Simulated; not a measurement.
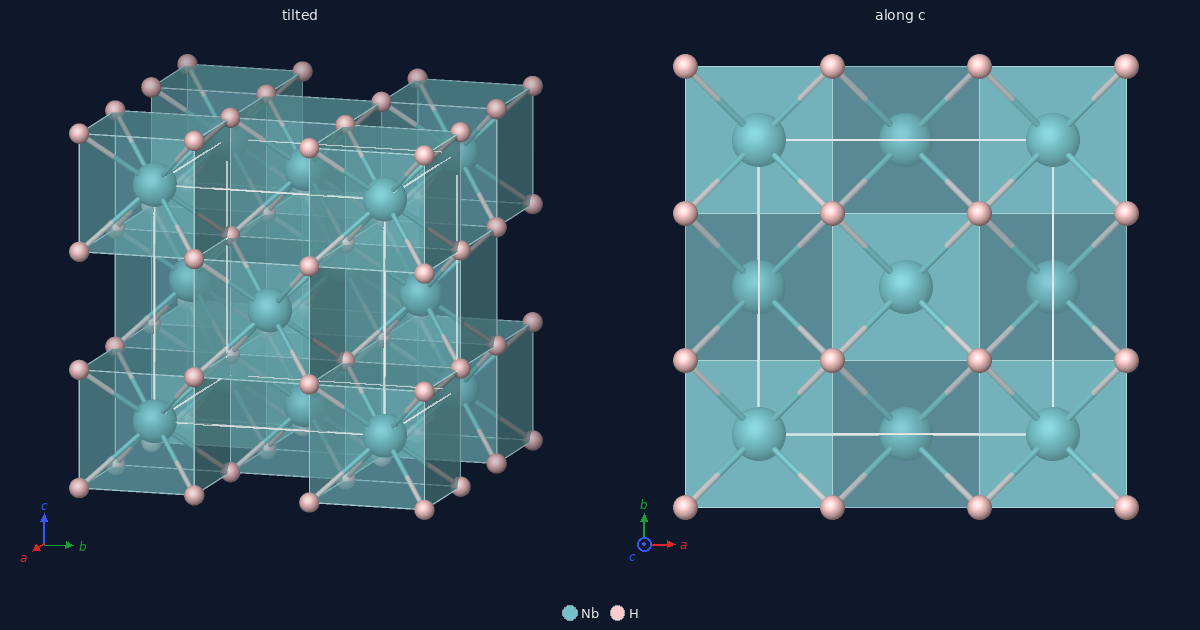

Structure drawing (polyhedral), viewed slightly off an axis and along the c axis. The lines enclose the conventional unit cell; boundary atoms appear with their images. Some atoms of the next cells are drawn as well.

NbH$_{2}$, fluorite (CaF₂ type), space group Fm-3m (No. 225), a = 4.560 Å, b = 4.560 Å, c = 4.560 Å, α = 90.00°, β = 90.00°, γ = 90.00°. Its origin is a structure as deposited in the Crystallography Open Database. Earlier steps of the study may have refined or changed the cell and positions. It was the input of a calculation with the program.

This one geometry was computed with an electronic-structure code (DFT, plane waves, PAW) at four levels of theory: PBEsol, PBE with spin-orbit coupling, r2SCAN and PBE.

Which level gives the highest pressure at this volume, and what does that say about its equilibrium volume?

Highest: PBE with spin-orbit coupling (0.0 GPa) and PBE (0.0 GPa), which points to the largest equilibrium volume. Lowest, with the smallest volume: PBEsol (-5.0 GPa). Levels within 0.5 GPa of each other can't be told apart.

How does the band gap change with the level of theory?

All levels give a metal.

Collect the results in a table.

| level | cutoff (eV) | k-mesh of the run's cell | gap (eV) | pressure (GPa) |
| --- | --- | --- | --- | --- |
| PBEsol | 420 | 16×16×16 | metal | -5.0 |
| PBE with spin-orbit coupling | 420 | 16×16×16 | metal | 0.0 |
| r2SCAN | 500 | 16×16×16 | metal | -1.6 |
| PBE | 420 | 16×16×16 | metal | 0.0 |

Gaps are taken on the k-mesh, the band path or extra points of each run.

Wall-clock times with 3 atoms in the input: PBE single point with spin-orbit coupling, 17 s; PBE single point, 25 s; PBEsol single point, 26 s; r2SCAN single point, 34 s. They ran on one thread of AMD EPYC 7R43 (Zen 3). Launch command: `dft run input.yaml --threads 1 --pin off --max-ram 2560MiB --backend cpu --events-out ev --progress --plain --runs-dir out`. This isn't a like-for-like benchmark. The hosts were shared, and the program was a development build.
